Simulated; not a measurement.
Si₁₈C₁₇ and related structures: several calculations on one system

### Relaxation

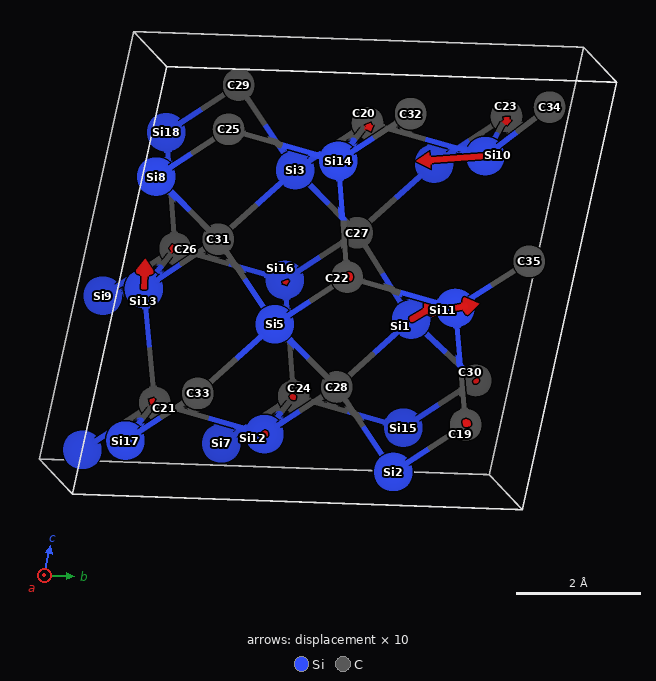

A relaxation of a defect cell of composition Si$_{18}$C$_{17}$. The starting structure is drawn; red arrows show the displacements, 10 times their true length.

A ball-and-stick model of the cell of the calculation, seen from a free direction.

Case: C vacancy (site b), charge +0, atoms relaxed at the host's cell.

Method: DFT PBE, scalar-relativistic, plane waves, PAW. (plane-wave cutoff 420 eV; k-point mesh 2 × 2 × 2; occupations gaussian; smearing width 0.01 eV; mesh shifted by (0.5, 0.5, 0.5); no spin polarisation; atoms relaxed in a fixed cell; force threshold 0.025 eV/Å; at most 45 steps)

Which element moves most?

Silicon: up to 0.12 Å, against 0.02 Å for carbon.

What did the optimiser do to the structure, and how much energy did it gain?

After 4 geometry steps the energy has fallen by 0.232 eV per cell of the calculation. The largest force component goes from 1.7 to 0.011 eV/Å. A Si atom moves most: 0.12 Å roughly along −b. Largest moves by element: Si 0.12 Å, C 0.02 Å. The cell doesn't change. Some distances before and after: C–Si 2.020 → 1.902 Å, C–Si 1.830 → 1.911 Å, C–Si 1.858 → 1.902 Å, C–Si 1.954 → 1.912 Å. Among the angles between lasting bonds that change: C–Si–C 113.0° → 108.9°, C–Si–C 104.5° → 108.4°, Si–C–Si 105.5° → 109.2°.

Limits of the set-up: the periodic images lie only 7.4 Å apart, so the values are limited by the cell's size.

### Relaxation

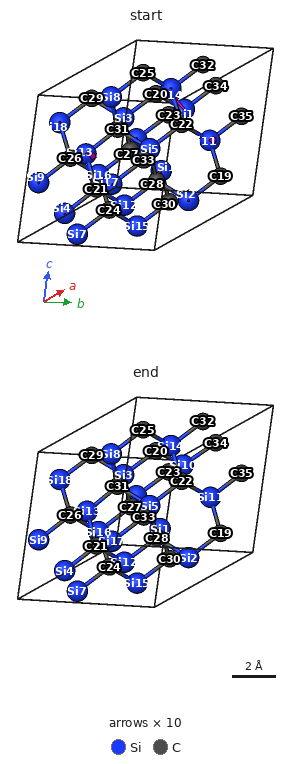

The structure of a defect cell of composition Si18C17 (cell charge +2) before (top) and after (bottom) a relaxation, at one scale. The purple arrows give the displacements, 10 times their true length.

A ball-and-stick model of the cell of the calculation, seen from a free direction.

Case: C vacancy (site b), charge +2, atoms relaxed at the host's cell.

Method: DFT PBE, scalar-relativistic, plane waves, PAW. Set-up: plane-wave cutoff 420 eV; k-point mesh 2 × 2 × 2; occupations gaussian; smearing width 0.01 eV; mesh shifted by (0.5, 0.5, 0.5); no spin polarisation; atoms relaxed in a fixed cell; force threshold 0.025 eV/Å; at most 45 steps.

Summarise the run.

The atom that moves furthest is a Si atom (0.084 Å roughly along [−1 −3 3]). Largest moves by element: Si 0.084 Å, C 0.011 Å. The cell doesn't change. Some distances before and after: C–Si 1.919 → 1.866 Å, C–Si 1.894 → 1.868 Å, C–Si 1.870 → 1.852 Å, C–Si 1.917 → 1.930 Å. Among the angles between lasting bonds that change: C–Si–C 109.3° → 112.8°, Si–C–Si 110.2° → 113.0°, Si–C–Si 106.3° → 103.9°. Over 3 accepted moves (4 points after the start) the energy falls by 0.180 eV per cell of the calculation. Largest force component: 1.3 eV/Å at the start, 0.018 eV/Å at the end. 1 step only repeated the SCF at the same geometry.

Limits of the set-up: the periodic images lie only 7.4 Å apart, so the values are limited by the cell's size; the cell is charged, on a uniform background, and energies carry no finite-size correction.

### A change

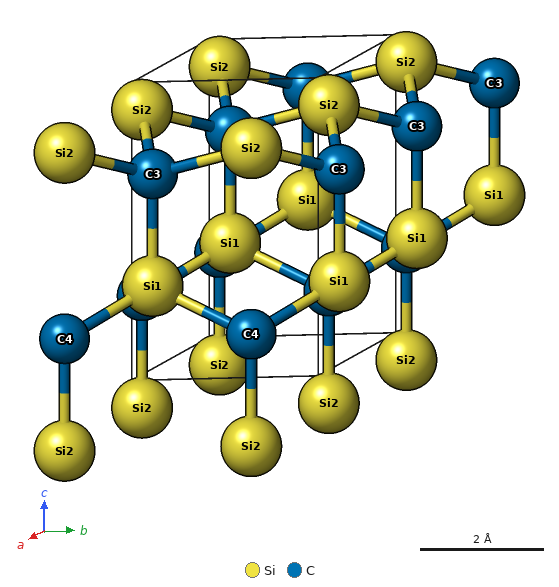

The starting point is a crystal of SiC (set up in P6_3mc). A ball-and-stick model of the cell of the calculation, repeated 3 × 2 × 1 with one cell outlined, seen slightly off an axis.

Method: DFT r2SCAN, scalar-relativistic, plane waves, PAW. Settings: plane-wave cutoff 500 eV; k-point mesh 12 × 12 × 6; occupations gaussian; smearing width 0.02 eV; no spin polarisation.

The variant: The crystal is put under a hydrostatic pressure of 50 GPa. Cell and atoms are relaxed at that pressure.

Input
```yaml
crystal:
  lattice:
    - [2.9124431045, 0.0, 0.0]
    - [-1.4562215523, 2.5222497156, 0.0]
    - [0.0, 0.0, 4.7760083932]
  atoms:
    - { symbol: Si, position: [0.3333333333, 0.6666666667, 0.4995813449] }
    - { symbol: Si, position: [0.6666666667, 0.3333333333, 0.9995813449] }
    - { symbol: C, position: [0.3333333333, 0.6666666667, 0.8754186551] }
    - { symbol: C, position: [0.6666666667, 0.3333333333, 0.3754186551] }
basis:
  ecutwfc: 500
kpoints:
  mp_grid: { grid: [12, 12, 6] }
hamiltonian:
  xc: r2scan
scf:
  occupations: { method: gaussian, width: 0.02 }
output:
  forces: true
  stress: true
  eigenvalues: true
relax:
  adjacent_minimum: "off"
  f_tol: 0.008
  max_steps: 50
  cell: { stress_tol: 0.08, p_target: 50.0 }
```

Run as
```bash
dft run input.yaml --threads 1 --pin off --max-ram 2560MiB --backend cpu --events-out ev --progress --plain --runs-dir out
```

What does the calculation give for the changed structure?

The energy rises by 211 meV per atom. The pressure goes from 0.0 to 50.0 GPa. Cell: a = b 3.075 → 2.916 Å (−5.2 %), c 5.048 → 4.777 Å (−5.4 %). Volume −14.9 %. No atom moves by more than 0.005 Å relative to the cell. Among the bonded contacts that change: C–Si 1.897 → 1.796 Å, C–Si 1.883 → 1.785 Å.

Drawn alike, the variant:

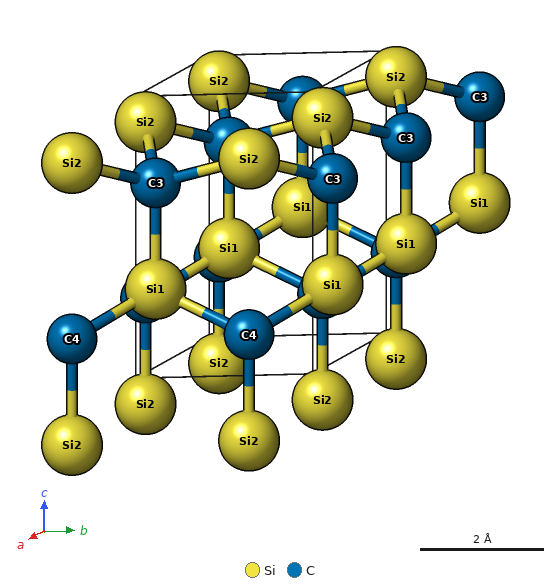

Time and hardware: 4 of the runs behind this (inputs of 4 to 35 atoms) needed 25 to 36 s of wall time each, on 1 to 4 threads of various Arm Neoverse and Intel Xeon processors. For example: r2SCAN cell relaxation (4 atoms), 29 s on one thread; PBE relaxation (2 runs, 35 atoms), 36 s each on 4 threads. The times give a sense of scale, and aren't a controlled comparison. The machines were shared with other jobs. The program was a development build.
